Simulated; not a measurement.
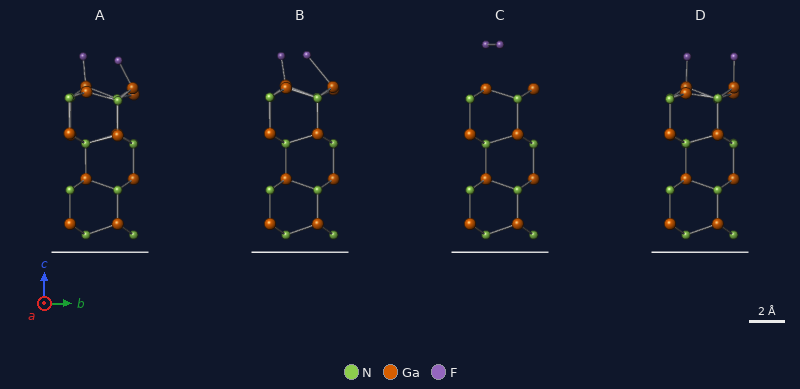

4 geometries from one constrained relaxation of a slab of composition Ga$_{8}$N$_{8}$F (cut from the P6_3mc phase), in shuffled order. A ball-and-stick model of the cell of the calculation, outlined in the plane, without the vacuum (origin shifted), seen along the a axis.

Case: 1 F2 a cell, flat, over a top Ga site. The slab is the (0 0 1) face of GaN with F2 on it. 16 atoms are held fixed.

The calculation used an electronic-structure code, DFT PBE+D3(BJ), scalar-relativistic, plane waves, PAW. Set-up: plane-wave cutoff 420 eV; k-point mesh 3 × 3 × 1; occupations gaussian; smearing width 0.05 eV; no spin polarisation; dipole correction; atoms relaxed in a fixed cell; force threshold 0.04 eV/Å; at most 100 steps.

Put them in the order of the run, from the start to the converged end.

Answer. C, B, A, D. They are steps 0, 5, 10, 17, at +8.583 eV per cell of the calculation, +1.343 eV per cell of the calculation, +0.148 eV per cell of the calculation relative to the last. The atom that moves furthest is an F atom (2.14 Å at 71° to the normal (−c side)). By element the largest moves are F 2.14 Å, Ga 0.25 Å, N 0.05 Å. The cell doesn't change. Some distances before and after: F–F 1.415 → 3.192 Å, F–Ga 3.259 → 1.777 Å, F–Ga 2.570 → 1.776 Å, Ga–N 2.063 → 2.125 Å. New near contacts form, among them: F–Ga (2.57 → 1.78 Å), F–Ga (3.26 → 1.78 Å). Near contacts open, among them: F–F (1.42 → 3.19 Å). Among the angles between lasting bonds that change: Ga–N–Ga 107.5° → 98.6°, Ga–N–Ga 107.5° → 100.6°, N–Ga–N 111.4° → 118.2°. Over 17 geometry steps the energy falls by 8.583 eV per cell of the calculation. The largest force component left free by the constraints goes from 6.7 to 0.032 eV/Å.

Limits of the set-up: the periodic images lie only 6.4 Å apart, so the values are limited by the cell's size.

The PBE+D3(BJ) relaxation behind this (34 atoms in its input) took 18 min (wall time) on 4 threads of Arm Neoverse V1, with a peak memory of 3.4 GiB. The command was `dft run input.yaml --threads 4 --pin off --max-ram 10240MiB --backend cpu --events-out ev --progress --plain --runs-dir out`. The host was shared, so the time is rough. The program was a development build.
